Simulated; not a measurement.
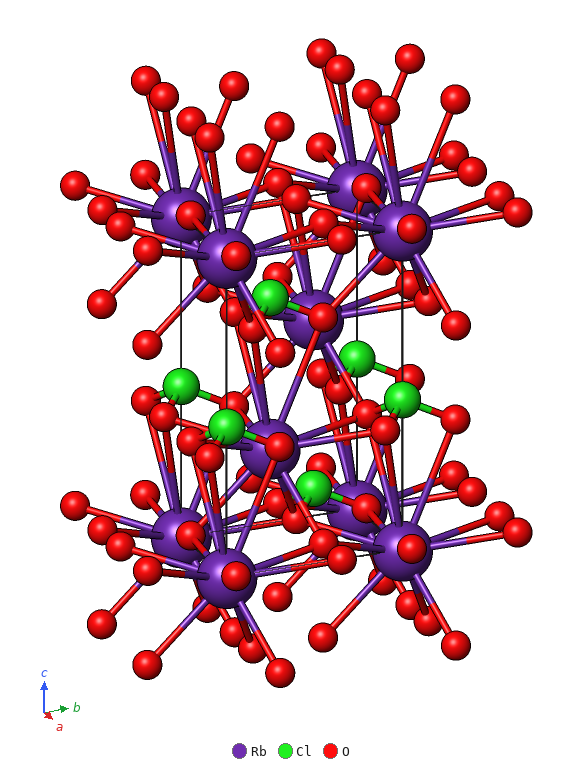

The figure gives a ball-and-stick picture of the atoms, viewed slightly off an axis. Thin lines show the conventional unit cell, with boundary atoms drawn in all their periodic places. Some atoms of the next cells are drawn as well.

Cell: a = 6.076 Å, b = 6.076 Å, c = 8.459 Å, α = 90.00°, β = 90.00°, γ = 120.00°.

The composition is RbClO₃.

Q: Which Bravais lattice does it have?

A: Rhombohedral (trigonal R) lattice; the crystal system is trigonal.

Q: Give the space group.

A: R3m (No. 160), with Rb on 3a, Cl on 3a and O on 9b.

The structure comes from a structure as deposited in the Crystallography Open Database. Relaxation method: DFT PBE+D3(BJ), scalar-relativistic, plane waves, PAW.

Time and hardware: the PBE+D3(BJ) cell relaxation behind this (5 atoms in its input) took 63 s on one thread of Intel Xeon 6975P-C (Granite Rapids). The host was shared, and the program was a development build.
